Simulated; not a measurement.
TcO₂

```xyz
6
Lattice="4.7629 0.0000 0.0000 0.0000 4.7629 0.0000 0.0000 0.0000 2.7217" Properties=species:S:1:pos:R:3 pbc="T T T"
Tc    0.0000    0.0000    1.3608
Tc    2.3814    2.3814    0.0000
O     1.0276    1.0276    0.0000
O     1.3538    3.4091    1.3608
O     3.7352    3.7352    0.0000
O     3.4091    1.3538    1.3608
```

Space group P4₂/mnm; a structure from a database of computed crystals, not necessarily the ambient phase; computed pressure about 13 GPa in this cell.

All numbers below come from Kohn-Sham DFT of a periodic cell, PBE, built-in PAW.

The density is the valence pseudo-density of a PAW calculation; it isn't the true density close to the nuclei.

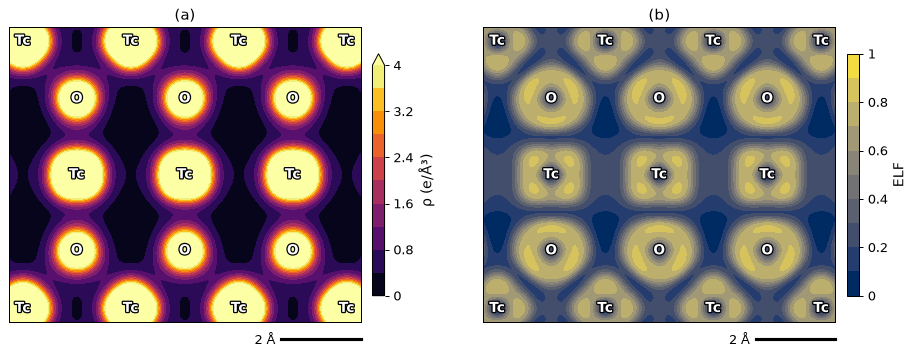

Figure 1. (a) valence charge density (pseudo); (b) ELF on the (110) plane of the conventional cell.

Q: Describe what can be read from this map.

A: The plane passes through Tc and O nuclei.
Tc–O (1.91 Å): the density is about 0.99 e/Å³ at the midpoint; the ELF peaks at about 0.80 in the valence shell of O, 0.6 Å from its nucleus, and drops to about 0.20 between the two atoms; no shared electron pair shows on this line.
Tc–O (1.99 Å): the density is about 0.83 e/Å³ at the midpoint; the ELF peaks at about 0.80 in the valence shell of O, 0.6 Å from its nucleus, and drops to about 0.15 between the two atoms: no shared electron pair shows on this line.
Between the atoms the lowest density in this plane is 0.09 e/Å³.
The features right at Tc lie inside the PAW spheres, where the map follows smoothed inner orbitals and isn't to be read closely.

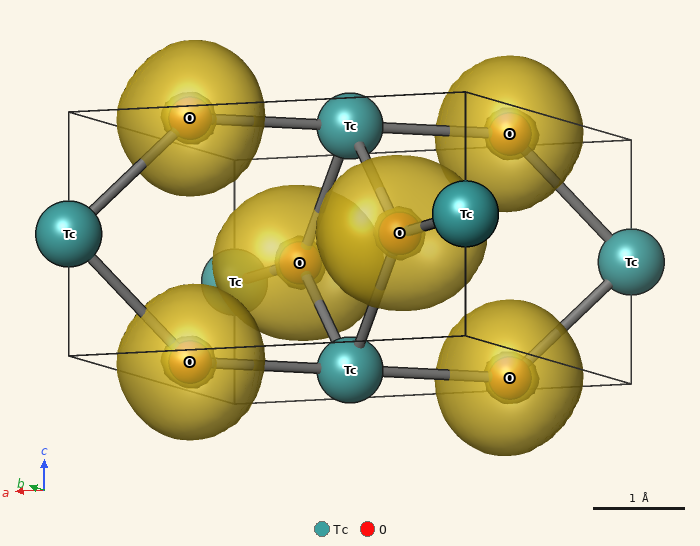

Figure 2. Isosurface of the electron localisation function at 0.6 (yellow), seen at an oblique angle. Only the valence region is drawn (cores and ρ < 0.01 e/Å³ removed). Sticks mark near contacts.

Q: Where are the electrons localised?

A: The ELF exceeds this value in four regions wrapped around O (the valence shell of each), counted in one cell of 6 atoms. Any copies at cell faces, edges or corners count once.

Q: Does the calculation give a band gap?

A: It has no gap at the Fermi level in this calculation; for some compounds with open d or f shells that is a failure of the functional, or of the magnetic order tried, and not a property.

The PBE single point behind this (6 atoms in its input) needed 3 s on 2 threads of Intel Xeon Platinum 8581C (Emerald Rapids), with a peak memory of 0.45 GiB. Command: `dft run input.yaml --threads 2 --pin off --max-ram 5120MiB --backend cpu --events-out ev --progress --plain --runs-dir out`. The host was shared, so the time is rough. The program was a development build.
